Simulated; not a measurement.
# MoSe2: geometry relaxation (part 2 of 2)

The same run, continued: MoSe2 (P6₃/mmc, 6 atoms in the cell); DFT r2SCAN, scalar-relativistic, plane waves, PAW, spin-polarised; cutoff 500 eV, 8×8×2 k-mesh, Gaussian smearing of 0.05 eV, collinear spins. The structure derives from an entry of the Crystallography Open Database. It belongs to a series of runs on one base structure; here: volume 22.086 Å³/atom.

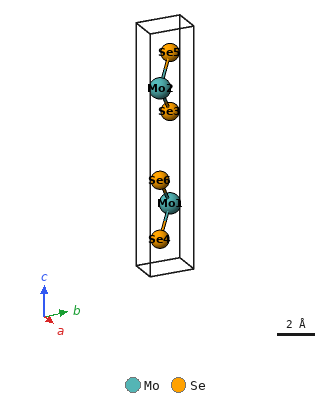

**Figure 1.** The geometry at step 3 of the log (ball-and-stick view of the cell of the calculation, seen slightly off an axis; atoms are numbered from 1 in the order of the input).

## The program's output, continued
```
SCF iter   1: F=—  HF=-31852.196569 eV  |F-HF|=—  |Δ(HF+E_count)|=         —  Δρ=7.89e-5 (↑7.89e-5 ↓7.89e-5)  dr2=3.03e-6  dr2_τ=1.62e-6  dr2_m=4.44e-13  M=0.000 μB ∫|m|=0.000 μB  β_m=0.30  ethr=5.47e-8  ⟨swp⟩=4.0  Hψ=15053  notcnv=0
preconditioner: auto → Resta (q_TF=auto, 2.567 Å⁻¹)  ε∞=5.7  [insulator: Δε(μ)=1.344 eV  Ē_g=8.937 eV  σ=0.050 eV  W_gap=1.00  n_scr=40 (ndim 8)  ℏωp=19.4 eV  f_vac=0.140  D(μ)=0.00/eV (n_scr^D=0)  ε∞_Penn≈5.7]
spin=Collinear: Resta preconditioning applied to the charge; magnetization (m = ρ↑ − ρ↓) channel mixes plain (no charge-response kernel on spin).
SCF iter   2: F=—  HF=-31852.196993 eV  |F-HF|=—  |Δ(HF+E_count)|=   4.24e-4  Δρ=5.54e-5 (↑5.54e-5 ↓5.54e-5)  dr2=8.83e-7  dr2_τ=1.33e-6  dr2_m=1.91e-13  M=0.000 μB ∫|m|=0.000 μB  β_m=0.30  ethr=3.29e-9  ⟨swp⟩=2.4  Hψ=2992  notcnv=0  κ⁻¹=1.0e0(r=1)
SCF iter   3: F=—  HF=-31852.197042 eV  |F-HF|=—  |Δ(HF+E_count)|=   4.89e-5  Δρ=4.29e-5 (↑4.29e-5 ↓4.29e-5)  dr2=4.81e-7  dr2_τ=7.82e-7  dr2_m=1.40e-13  M=0.000 μB ∫|m|=0.000 μB  β_m=0.30  ethr=9.59e-10  ⟨swp⟩=2.0  Hψ=2748  notcnv=0  κ⁻¹=1.6e-2(r=2)
SCF iter   4: F=—  HF=-31852.197110 eV  |F-HF|=—  |Δ(HF+E_count)|=   6.78e-5  Δρ=8.57e-6 (↑8.56e-6 ↓8.57e-6)  dr2=2.57e-8  dr2_τ=2.93e-8  dr2_m=4.19e-14  M=0.000 μB ∫|m|=0.000 μB  β_m=0.30  ethr=5.23e-10  ⟨swp⟩=2.2  Hψ=3212  notcnv=0  κ⁻¹=3.2e-3(r=3)
SCF iter   5: F=—  HF=-31852.197112 eV  |F-HF|=—  |Δ(HF+E_count)|=   2.61e-6  Δρ=2.11e-6 (↑2.11e-6 ↓2.11e-6)  dr2=1.81e-8  dr2_τ=5.68e-10  dr2_m=2.42e-14  M=0.000 μB ∫|m|=0.000 μB  β_m=0.30  ethr=2.79e-11  ⟨swp⟩=2.6  Hψ=4178  notcnv=0  κ⁻¹=2.4e-4(r=4)
SCF iter   6: F=—  HF=-31852.197112 eV  |F-HF|=—  |Δ(HF+E_count)|=   4.36e-8  Δρ=7.54e-7 (↑7.54e-7 ↓7.52e-7)  dr2=5.02e-9  dr2_τ=8.07e-11  dr2_m=2.71e-15  M=0.000 μB ∫|m|=0.000 μB  β_m=0.30  ethr=1.97e-11  ⟨swp⟩=2.0  Hψ=4080  notcnv=0  κ⁻¹=2.1e-5(r=5)
SCF iter   7: F=—  HF=-31852.197112 eV  |F-HF|=—  |Δ(HF+E_count)|=   5.61e-9  Δρ=5.17e-7 (↑5.17e-7 ↓5.16e-7)  dr2=2.62e-9  dr2_τ=1.50e-11  dr2_m=1.64e-15  M=0.000 μB ∫|m|=0.000 μB  β_m=0.30  ethr=5.45e-12  ⟨swp⟩=2.0  Hψ=2606  notcnv=0  κ⁻¹=1.9e-5(r=6)
SCF iter   8: F=-31852.197112 eV  HF=-31852.197112 eV  |F-HF|=1.11e-9  |Δ(HF+E_count)|=  5.06e-10  Δρ=3.11e-7 (↑3.11e-7 ↓3.11e-7)  dr2=1.29e-9  dr2_τ=1.52e-11  dr2_m=4.89e-17  M=0.000 μB ∫|m|=0.000 μB  ethr=2.85e-12  ⟨swp⟩=2.2  Hψ=7246  notcnv=0
the starting moments were not kept: the SCF closed with an absolute magnetisation of 2.8e-8 μB, where they sum to 0.1 μB in size (2 sites). That is at most 0.1 of that sum. Measured as dr2_m measures the in/out step, that magnetisation stands 4.0e-17 eV from none, at or under the dr2_threshold of 3.8e-9 eV: it is no larger than a step whose dr2_m would equal this threshold.
SCF 5 converged in 8 iterations: F = -31852.197112 eV  dr2 = 1.29e-9
relax step   5: F+E_penalty+E_count = -31852.19711245 eV  Δ(F+E_penalty+E_count) = -7.935e-5 eV  max|allowed force component| = 3.239e-2 eV/Å  Δτ_max = 0.0000 Å  P = -0.003 GPa  Ω = 132.513 Å³  fix = [volume]  reactions: volume -0.003 GPa  stress off target by 2.55e-2 GPa on what of the cell is left free  SCF on the basis re-selected at this cell (its energy is not comparable with the rows above)  (8 SCF iters)
```

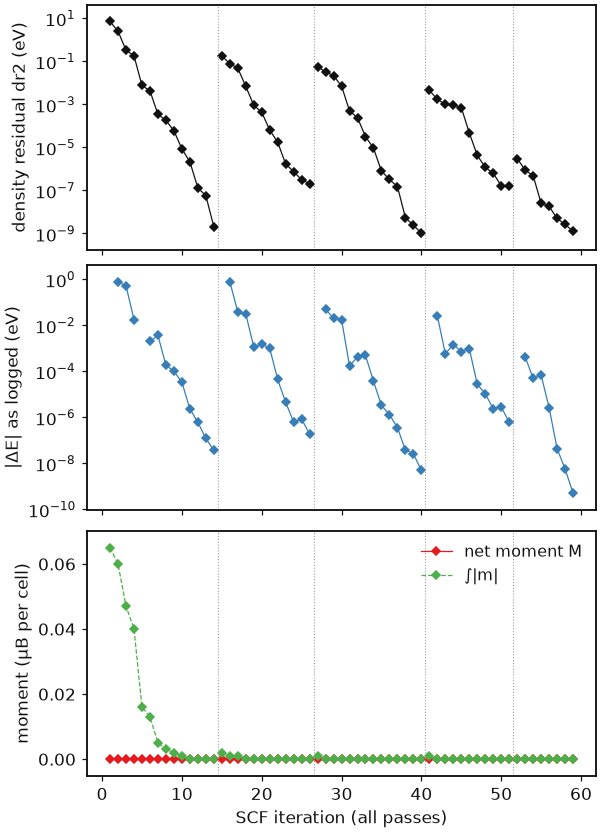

**Figure 2.** Convergence of the self-consistent field: density residual dr2, size of the energy change and magnetic moment against the SCF iteration. The dotted lines part the SCF passes of the relaxation: geometry steps, rejected trials and re-solves on a re-selected basis. The 5 passes take 8 to 14 iterations each, 59 in all. The net moment stays at 0.0 μB per cell, and ∫|m| falls to zero.

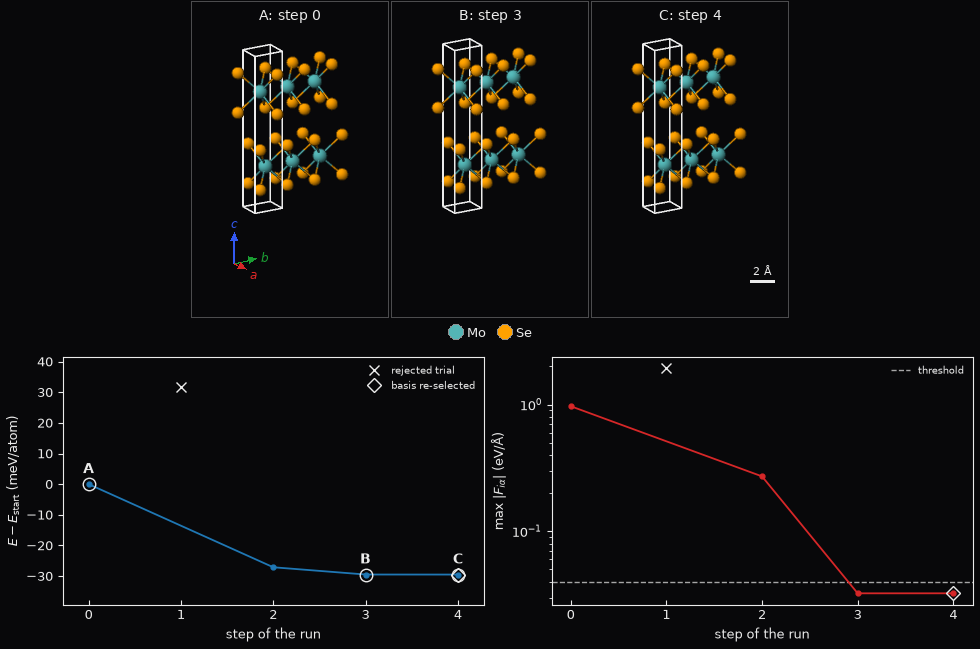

**Figure 3.** Frames of the relaxation (ball-and-stick view of the cell of the calculation, repeated 1 × 3 × 1, with bonded neighbours outside it, seen slightly off an axis) above the curves, on which the letters mark them (the first geometry is step 0 here and step 1 in the log).

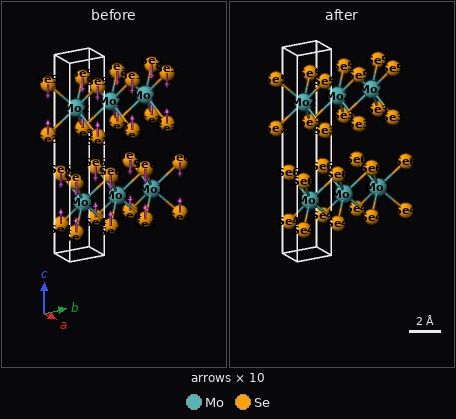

**Figure 4.** Before (left) and after (right) the relaxation, at one scale (ball-and-stick view of the cell of the calculation, repeated 1 × 3 × 1, with bonded neighbours outside it, seen slightly off an axis). The pink arrows give the displacements (without the part carried along by the change of the cell), magnified 10 times. The largest moves relative to the cell, 0.10 Å, are those of Se3, Se4, Se5 and Se6. Mo stays in place. The drawn cell changes at constant volume: a = b 3.382 → 3.320 Å (−1.8 %), c 13.379 → 13.878 Å (+3.7 %). Distances before and after: Mo1–Se4 2.585 → 2.531 Å. The space group stays P6_3/mmc (No. 194). The energy falls by 29.5 meV per atom in 3 geometry steps. Largest force component: 0.97 eV/Å at the start, 0.032 eV/Å at the end. The pressure goes from −6.44 to 0.00 GPa. The line search rejected the trial step at point 1 (counted from 0) and went back. A last SCF at the same geometry on a re-selected plane-wave basis shifts the energy by next to nothing (0.0 meV per atom). (Atoms are counted from 1 in the order of the input.)

```
basis re-selected at this cell: Δ(F+E_penalty+E_count) = -7.935e-5 eV, ΔP = +0.001 GPa vs the last step (what re-selecting the basis moved, of the pressure what is left beyond the Pulay correction that the steps carried, after the strain that the cell walked since its last selection, with what the two solves' SCF thresholds leave and, on support functions, any second-order correction that the steps lacked; it is no measure of the basis error at this ecutwfc). The dense FFT grid was sized anew with the basis: this SCF ran on 25×25×108 points, the steps before it on 25×25×100, so part of this shift can come from that change (see relax.cell in the input reference). This SCF's stress stands 2.55e-2 GPa from its target on what of the cell is left free (relax.cell.stress_tol is 4.00e-1 GPa) and its largest allowed force component is 3.24e-2 eV/Å (relax.f_tol is 4.00e-2 eV/Å): within both
SCF converged after 8 iterations
Stability not checked: this state was not tested for a lower state beside it, because the mixer in use, unlike msr1, does not test its closes by its own steps (another_mixer; see scf.mixing.algorithm and scf.lower_state_search)
Magnetization: 0.0000 μB (46.0000 up, 46.0000 down)
Absolute magnetization: 0.0000 μB (∫|ρ↑−ρ↓|, with the PAW one-centre terms)
Spin contamination: 0.0000 ħ² per cell (⟨S²⟩ above its minimum at these occupations)
Per-site moments (μB) at R_I (Å): [(-5.172589276686092e-9, 1.044070201676238), (-5.172588991973584e-9, 1.0440702016762387), (2.043548769185885e-9, 1.0440702016762387), (2.043548953325348e-9, 1.044070201676238), (2.0435488126940395e-9, 1.0440702016762387), (2.043549028872213e-9, 1.0440702016762382)]
Free energy (F): -31852.197112 eV
Harris-Foulkes:  -31852.197112 eV  (|F-HF|=1.11e-9)
Internal energy: -31852.197112 eV  (E = F + TS)
E sigma→0 (E₀):  -31852.197112 eV
Fermi energy:    11.262270 eV
--- Per-component energies (eV) ---
  E_band       = -1846.454356
  E_kinetic    = 1356.429374
  E_local      = -13434.059270  (includes V_loc(G=0)·N_el)
  E_nonlocal   = -2095.000480
  E_hartree    = 6335.322669
  E_xc         = -751.182597
  E_vxc        = -936.574765  (∫ρ·V_xc dr)
  E_paw        = -14135.084861  (= ΣΔE_a)
  E_vpaw       = 537.502510  (= ΣTr[D̂ρ^β])
  E_aug_tail   = -0.000833  (compensation charges beyond the density's cutoff)
  E_vtau       = 54.602098  (kinetic-family band-sum trace: ∫τ·v_τ [+ j·A + Jᵃ·Aᵃ] dr)
  E_ewald      = -9121.119627
  E_core_change = -7.501488  (= ΣΔE_core)
  E_smearing   = -0.000000  (= −TS)
  E_closure    = 0.000000  (closes the sum)
  Σ components = -31852.197112   (vs F -31852.197112, Δ=0.00e0)
--- Forces (eV/Å), atoms counted from 1 ---
  atom   1  Mo     0.00000000    -0.00000000     0.00000000
  atom   2  Mo     0.00000000     0.00000000     0.00000000
  atom   3  Se    -0.00000000     0.00000000    -0.03238913
  atom   4  Se     0.00000000    -0.00000000    -0.03238913
  atom   5  Se     0.00000000     0.00000000     0.03238913
  atom   6  Se     0.00000000    -0.00000000     0.03238913
  max |Σ_I F_I| component: 3.18e-18 eV/Å
--- Stress (GPa, compression-positive) ---
        0.010008       0.000000       0.000000
        0.000000       0.010008       0.000000
        0.000000       0.000000      -0.028311
  P = ⅓ Tr σ = -0.0028 GPa (-0.028 kbar)
--- Band table (eV; the first three rows and the last of 40) ---
  k-point 0 ↑: bands = ["-52.4544", "-52.4544", "-37.8668", "-37.8668", "-37.8668", "-37.8668", "-37.8663", "-37.8663", "-37.8663", "-37.8663", "-37.8269", "-37.8269", "-37.8269", "-37.8269", "-37.8257", "-37.8257", "-37.8257", "-37.8257", "-37.8104", "-37.8103", "-37.8077", "-37.8076", "-25.8530", "-25.8530", "-25.6956", "-25.6956", "-25.6956", "-25.6956", "-4.5095", "-4.4011", "-3.4354", "-3.2641", "4.4119", "5.0269", "7.7452", "8.0170", "8.0170", "8.0227", "8.0227", "9.0407", "9.0407", "9.0570", "9.0570", "9.3425", "9.8423", "10.5929", "13.3181", "13.3181", "13.3428", "13.3428", "13.5470", "13.5470", "13.6212", "13.6212", "16.3043", "16.9008"]
  k-point 1 ↑: bands = ["-52.4544", "-52.4544", "-37.8668", "-37.8668", "-37.8668", "-37.8668", "-37.8663", "-37.8663", "-37.8663", "-37.8663", "-37.8269", "-37.8269", "-37.8269", "-37.8269", "-37.8257", "-37.8257", "-37.8257", "-37.8257", "-37.8104", "-37.8104", "-37.8077", "-37.8077", "-25.8530", "-25.8530", "-25.6956", "-25.6956", "-25.6956", "-25.6956", "-4.4591", "-4.4591", "-3.3463", "-3.3463", "4.6834", "4.6834", "8.0199", "8.0199", "8.0199", "8.0199", "8.4148", "8.4148", "9.0489", "9.0489", "9.0489", "9.0489", "10.3796", "10.3796", "13.3283", "13.3283", "13.3283", "13.3283", "13.5862", "13.5862", "13.5862", "13.5862", "16.6288", "16.6288"]
  k-point 2 ↑: bands = ["-52.4510", "-52.4510", "-37.8666", "-37.8666", "-37.8664", "-37.8664", "-37.8661", "-37.8661", "-37.8657", "-37.8657", "-37.8270", "-37.8270", "-37.8270", "-37.8269", "-37.8261", "-37.8260", "-37.8258", "-37.8257", "-37.8101", "-37.8100", "-37.8074", "-37.8073", "-25.8443", "-25.8443", "-25.7344", "-25.7344", "-25.7044", "-25.7044", "-4.2937", "-4.1874", "-3.3172", "-3.1562", "4.6694", "5.2787", "7.3885", "7.4969", "7.5136", "8.1550", "8.2256", "8.2368", "8.7052", "8.7265", "9.0977", "9.7343", "9.8292", "10.3239", "12.7968", "12.9088", "13.0341", "13.0793", "13.2290", "13.3247", "13.6124", "13.6740", "17.2175", "17.8904"]
  k-point 19 ↓: bands = ["-52.4287", "-52.4287", "-37.8653", "-37.8653", "-37.8643", "-37.8643", "-37.8632", "-37.8632", "-37.8631", "-37.8631", "-37.8286", "-37.8286", "-37.8277", "-37.8277", "-37.8267", "-37.8267", "-37.8264", "-37.8264", "-37.8081", "-37.8081", "-37.8052", "-37.8052", "-25.9111", "-25.9111", "-25.8334", "-25.8334", "-25.7873", "-25.7873", "-2.4426", "-2.4426", "-2.2923", "-2.2923", "5.1940", "5.1940", "5.3061", "5.3061", "6.4533", "6.4533", "6.9917", "6.9917", "7.3133", "7.3133", "8.2279", "8.2279", "10.2235", "10.2235", "12.0107", "12.0107", "13.2348", "13.2348", "13.4268", "13.4268", "14.8387", "14.8387", "17.0597", "17.0597"]
--- Relaxed structure (4 steps of the walk, 3 accepted, 1 SCFs on fresh bases) ---
  F+E_penalty+E_count = -31852.19711245 eV   max|allowed force component| = 3.239e-2 eV/Å   (the final SCF, on the basis selected at the relaxed cell)
  cell:  # Å, volume = 132.5130 Å³
    - [3.3204295347848833, 0.0, 0.0]
    - [-1.6602147673924417, 2.8755763285998546, 0.0]
    - [0.0, 0.0, 13.878401786996754]
  atoms:
    - { symbol: Mo, position: [0.3333333333333333, 0.6666666666666666, 0.25] }
    - { symbol: Mo, position: [0.6666666666666666, 0.3333333333333333, 0.75] }
    - { symbol: Se, position: [0.3333333333333333, 0.6666666666666666, 0.6309187147560517] }
    - { symbol: Se, position: [0.6666666666666666, 0.3333333333333333, 0.13091871475605177] }
    - { symbol: Se, position: [0.3333333333333333, 0.6666666666666666, 0.8690812852439483] }
    - { symbol: Se, position: [0.6666666666666666, 0.3333333333333333, 0.36908128524394823] }
--- Löwdin populations: 6 sites ---
  site symbol       q [e]    m [muB]
     0     Mo     13.7069    -0.0000
     1     Mo     13.7069    -0.0000
     2     Se     16.0623     0.0000
     3     Se     16.0623     0.0000
     4     Se     16.0623     0.0000
     5     Se     16.0623     0.0000
  spilling = 0.003663 (of n_electrons = 92.000000)
```

## Trajectory as extended XYZ (Å, eV, eV/Å), 5 frames, from step=1 to step=5
```
6
Lattice="3.3819 0.0000 0.0000 -1.6909 2.9288 0.0000 0.0000 0.0000 13.3788" Properties=species:S:1:pos:R:3:forces:R:3 step=1 energy=-31852.02013 pressure_GPa=-6.44
Mo    0.0000    1.9525    3.3447    0.0000   0.0000   0.0000
Mo    1.6909    0.9763   10.0341    0.0000   0.0000   0.0000
Se    0.0000    1.9525    8.3400    0.0000   0.0000   0.9700
Se    1.6909    0.9763    1.6506    0.0000   0.0000   0.9700
Se    0.0000    1.9525   11.7282    0.0000   0.0000  -0.9700
Se    1.6909    0.9763    5.0388    0.0000   0.0000  -0.9700
6
Lattice="3.3142 0.0000 0.0000 -1.6571 2.8702 0.0000 0.0000 0.0000 13.9303" Properties=species:S:1:pos:R:3:forces:R:3 step=2 energy=-31851.82981 pressure_GPa=8.44 accepted=F
Mo    0.0000    1.9135    3.4826    0.0000   0.0000   0.0000
Mo    1.6571    0.9567   10.4478    0.0000   0.0000   0.0000
Se    0.0000    1.9135    8.8898    0.0000   0.0000  -1.9354
Se    1.6571    0.9567    1.9246    0.0000   0.0000  -1.9354
Se    0.0000    1.9135   12.0057    0.0000   0.0000   1.9354
Se    1.6571    0.9567    5.0406    0.0000   0.0000   1.9354
6
Lattice="3.3421 0.0000 0.0000 -1.6711 2.8944 0.0000 0.0000 0.0000 13.6988" Properties=species:S:1:pos:R:3:forces:R:3 step=3 energy=-31852.18281 pressure_GPa=-2.14
Mo    0.0000    1.9296    3.4247    0.0000   0.0000   0.0000
Mo    1.6711    0.9648   10.2741    0.0000   0.0000   0.0000
Se    0.0000    1.9296    8.6110    0.0000   0.0000   0.2711
Se    1.6711    0.9648    1.7616    0.0000   0.0000   0.2711
Se    0.0000    1.9296   11.9372    0.0000   0.0000  -0.2711
Se    1.6711    0.9648    5.0878    0.0000   0.0000  -0.2711
6
Lattice="3.3204 0.0000 0.0000 -1.6602 2.8756 0.0000 0.0000 0.0000 13.8784" Properties=species:S:1:pos:R:3:forces:R:3 step=4 energy=-31852.19703 pressure_GPa=-0.00
Mo    0.0000    1.9171    3.4696    0.0000   0.0000   0.0000
Mo    1.6602    0.9585   10.4088    0.0000   0.0000   0.0000
Se    0.0000    1.9171    8.7561    0.0000   0.0000  -0.0324
Se    1.6602    0.9585    1.8169    0.0000   0.0000  -0.0324
Se    0.0000    1.9171   12.0615    0.0000   0.0000   0.0324
Se    1.6602    0.9585    5.1223    0.0000   0.0000   0.0324
6
Lattice="3.3204 0.0000 0.0000 -1.6602 2.8756 0.0000 0.0000 0.0000 13.8784" Properties=species:S:1:pos:R:3:forces:R:3 step=5 energy=-31852.19711 pressure_GPa=-0.00
Mo    0.0000    1.9171    3.4696    0.0000   0.0000   0.0000
Mo    1.6602    0.9585   10.4088    0.0000   0.0000   0.0000
Se    0.0000    1.9171    8.7561    0.0000   0.0000  -0.0324
Se    1.6602    0.9585    1.8169    0.0000   0.0000  -0.0324
Se    0.0000    1.9171   12.0615    0.0000   0.0000   0.0324
Se    1.6602    0.9585    5.1223    0.0000   0.0000   0.0324
```

This output came from the following input.

## The input
```yaml
crystal:
  lattice:
    - [3.3818611128, 0.0, 0.0]
    - [-1.6909305564, 2.9287776357, 0.0]
    - [0.0, 0.0, 13.3787782967]
  atoms:
    - { symbol: Mo, position: [0.3333333333, 0.6666666667, 0.25], spin: 0.05 }
    - { symbol: Mo, position: [0.6666666667, 0.3333333333, 0.75], spin: 0.05 }
    - { symbol: Se, position: [0.3333333333, 0.6666666667, 0.623375049] }
    - { symbol: Se, position: [0.6666666667, 0.3333333333, 0.123375049] }
    - { symbol: Se, position: [0.3333333333, 0.6666666667, 0.876624951] }
    - { symbol: Se, position: [0.6666666667, 0.3333333333, 0.376624951] }
basis:
  ecutwfc: 500
  ecutrho_ratio: 4
kpoints:
  mp_grid: { grid: [8, 8, 2] }
hamiltonian:
  xc: r2scan
scf:
  occupations: { method: gaussian, width: 0.05 }
output:
  forces: true
  stress: true
  eigenvalues: true
  populations: true
magnetization:
  spin_polarized: true
relax:
  f_tol: 0.04
  max_steps: 40
  cell: { stress_tol: 0.4, fix: [volume] }
```

Launch command:
```bash
dft run input.yaml --threads 4 --pin off --max-ram 7168MiB --backend cpu --events-out ev --progress --plain --runs-dir out
```

## Key numbers

```tsv
quantity	value
outcome	converged
space group (tolerance 0.01 Å)	P6₃/mmc (194)
electrons treated	92
free energy	−31852.1971 eV
Fermi energy	11.262 eV
gap on the k-point mesh	1.34 eV
net moment of the cell	0.00 μB
integrated absolute moment	0.00 μB
pressure	0.00 GPa
final volume	132.51 Å³
largest force (length of the vector) at the end	0.032 eV/Å
final cell	a = 3.320 Å, b = 3.320 Å, c = 13.878 Å, α = 90.00°, β = 90.00°, γ = 120.00°
hardware	4 threads of Arm Neoverse V2, 24 GiB of memory available, shared host
wall time	61 s (CPU time 4 min)
peak memory	0.97 GiB
```

## Remarks

The program warns: starting moments were lost or changed.
